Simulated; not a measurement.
Start from this file.

```yaml
crystal:
  lattice:
    - [4.58600, 0.00000, 0.00000]
    - [0.00000, 4.58600, 0.00000]
    - [0.00000, 0.00000, 4.94800]
  atoms:
    - { symbol: Zr, position: [0.75000, 0.25000, 0.75000] }
    - { symbol: Zr, position: [0.25000, 0.25000, 0.25000] }
    - { symbol: H, position: [0.00000, 0.93458, 0.50000] }
    - { symbol: H, position: [0.00000, 0.00000, 0.00000] }
    - { symbol: Zr, position: [0.25000, 0.75000, 0.75000] }
    - { symbol: Zr, position: [0.75000, 0.75000, 0.25000] }
    - { symbol: H, position: [0.50000, 0.43458, 0.50000] }
    - { symbol: H, position: [0.50000, 0.50000, 0.00000] }
```

Work out the structure from the coordinates.

Answer. Chemical formula ZrH. It belongs to space group C2 (No. 5) and has a base-centred monoclinic lattice. Atoms per cell: 8 (4 Zr, 4 H). Around each Zr lie four H in a distorted square planar arrangement at 1.89 to 2.22 Å. The coordination shell of H holds four Zr in a distorted tetrahedral arrangement at 1.89 to 2.22 Å. Not all metal-metal contacts are counted. The bonds build a three-dimensional framework.

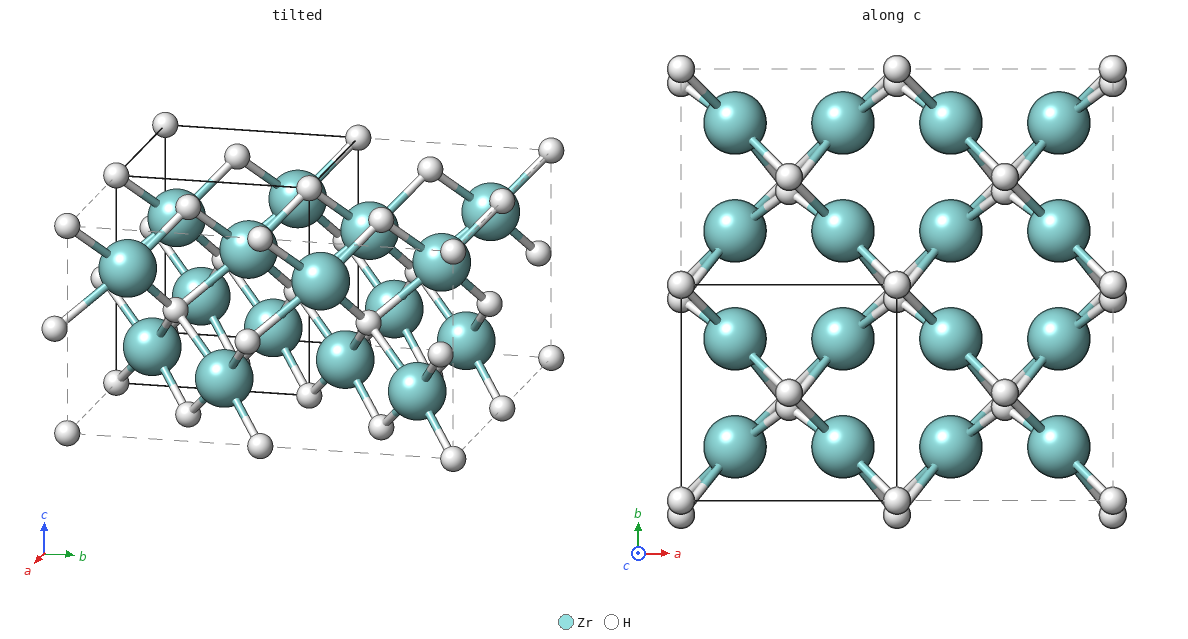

Shown here is a ball-and-stick view of the crystal, taken slightly off an axis and along the c axis. Solid lines give the conventional unit cell, repeated here 2×2×1 times.

It goes back to a structure as deposited in the Crystallography Open Database. The cell was then strained or its atoms displaced on purpose. A calculation with the program used it as input.

At this level of theory the run's own cell isn't at rest (force components up to 1.5 eV/Å), so its distances can differ from those at equilibrium, the more so the softer the solid.

Run time: the r2SCAN single point behind this (4 atoms in its input) took 1.8 min of wall time on one thread of Arm Neoverse V2, with a peak memory of 0.91 GiB. Command: `dft run input.yaml --threads 1 --pin off --max-ram 2560MiB --backend cpu --events-out ev --progress --plain --runs-dir out`. The host was shared, and the program was a development build.
